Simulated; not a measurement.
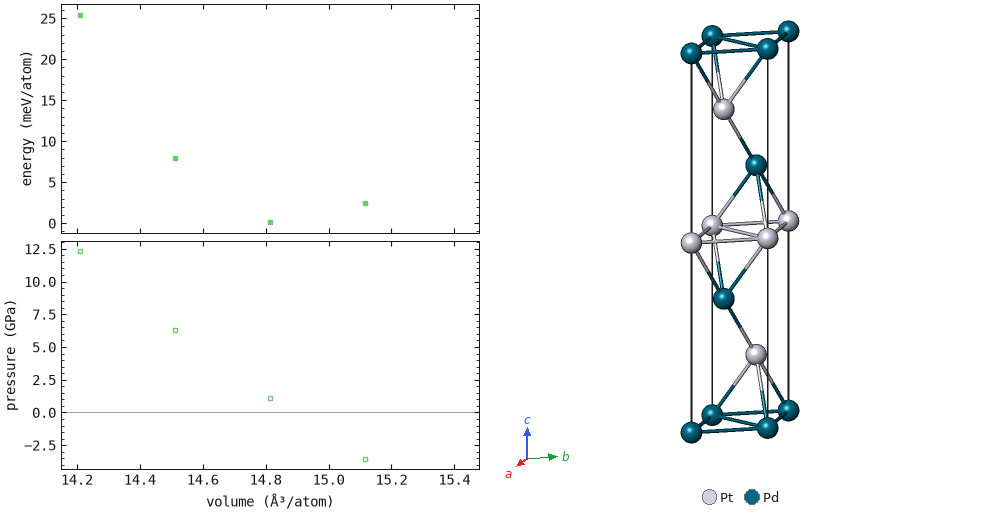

Plotted: energy and pressure against volume for PdPt, space group R-3m (No. 166). The conventional cell is drawn beside the plot.

Structure:
```xyz
2
Lattice="1.3834 0.7987 4.5604 -1.3834 0.7987 4.5604 0.0000 -1.5974 4.5604" Properties=species:S:1:pos:R:3 pbc="T T T"
Pt    0.0000    0.0000    6.8406
Pd    0.0000    0.0000    0.0000
```

How it was computed, with an electronic-structure code: plane-wave DFT, no spin polarisation; energies at scaled volumes of the given cell, shape and fractions fixed, counted from the fit's minimum, third-order Birch-Murnaghan fit. Level: PBE0.

- k mesh: 6×6×6
- occupations: Fermi–Dirac
- smearing width: 0.05 eV
- potentials: built-in PAW
- wave cutoff: 420 eV
- density cutoff: 1680 eV

The point at volume 15.42 Å³/atom is left out of the plot. What does the calculation give there?

```json
{"volume (Å³/atom)": "15.42", "energy (meV/atom)": "13.09", "pressure (GPa)": "-7.58"}
```

Keep in mind: coarse k mesh; spin-orbit coupling left out, heavy elements; shape and atomic fractions are frozen while scaling, which makes layered, chain and framework solids too stiff.

Run time: a run of the PBE0 equation of state behind this (2 atoms in its input) took 39 min of wall time on 2 threads of Intel Xeon at 2.5 GHz (Skylake/Cascade Lake). The host was shared, so the time is rough. The program was a development build.
